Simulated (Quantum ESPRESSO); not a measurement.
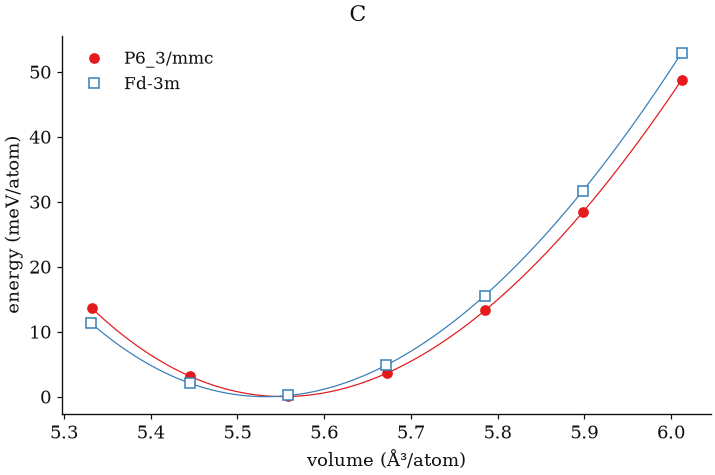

Calculation (Quantum ESPRESSO 7.5): plane-wave DFT, no spin polarisation; energies at scaled volumes of the given cell, shape and fractions fixed, counted from the fit's minimum, third-order Birch-Murnaghan fit. Level: LDA.

```
       setting                             value
   occupations                       Fermi–Dirac
smearing width                           0.05 eV
    potentials  PseudoDojo 0.4.1 SR LDA standard
   wave cutoff                           1116 eV
density cutoff                           4463 eV
```

**Figure.** Energy against volume, with one curve for each structure, for C. Each energy curve has its own zero, so the curves don't rank the structures.

Settings that differ: P6_3/mmc: k mesh 12×12×7; Fd-3m: k mesh 13×13×13.

The fitted equilibrium volumes, smallest first, are Fd-3m 5.533, P6_3/mmc 5.553 Å³/atom. The fitted bulk moduli, smallest first, are Fd-3m 465.3, P6_3/mmc 465.7 GPa.

Keep in mind: the atomic fractions, and in a volume scan the shape, are frozen while scaling, which makes layered, chain and framework solids too stiff.

Timing: of two timed runs behind this (LDA equation of state; inputs of 2 to 4 atoms), the shorter took 51 s of wall time and the longer 3 min, on one thread of Arm Neoverse V1 or Intel Xeon Platinum 8488C (Sapphire Rapids). Launch command: `OMP_NUM_THREADS=1 pw.x -in pw.in > pw.out`. The hosts were shared with other jobs.
